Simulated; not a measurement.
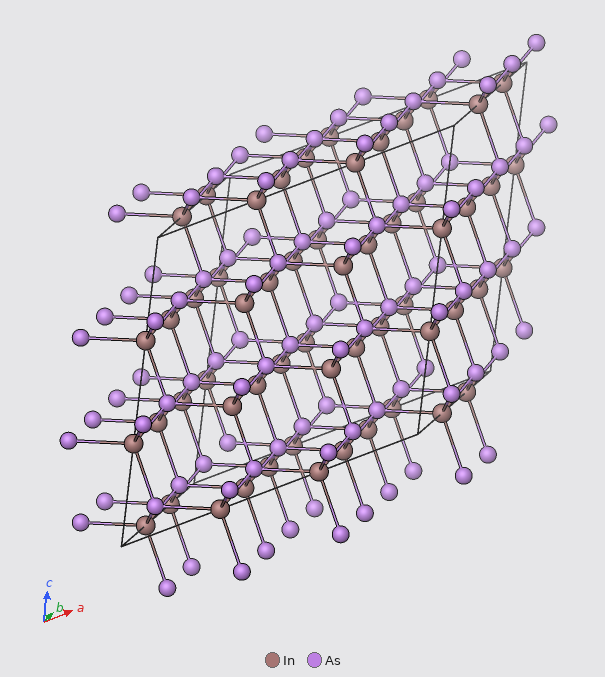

We look at a ball-and-stick model of the crystal slightly off an axis. The frame is the simulation cell; atoms at its boundary are shown with their periodic copies. Some atoms of the next cells are drawn as well.

The composition is In₂₆As₂₇.

### Describe the environment of the In atoms.

Four As in a tetrahedral arrangement.

### Describe the connectivity.

The bonds build a three-dimensional framework.

The cell started as a structure as deposited in the Crystallography Open Database, repeated into a supercell with a point defect put in. Earlier steps of the study may have refined or changed the cell and positions. It went into a calculation with the program.

At this level of theory the cell isn't at rest (force components up to 0.7 eV/Å), so its distances can differ from those at equilibrium, the more so the softer the solid.

Timing: a run of the calculation behind this (53 atoms in its input) took 1.9 min of wall time on 4 threads of Arm Neoverse V1, with a peak memory of 6.2 GiB. The host was shared with other jobs. The program was a development build.
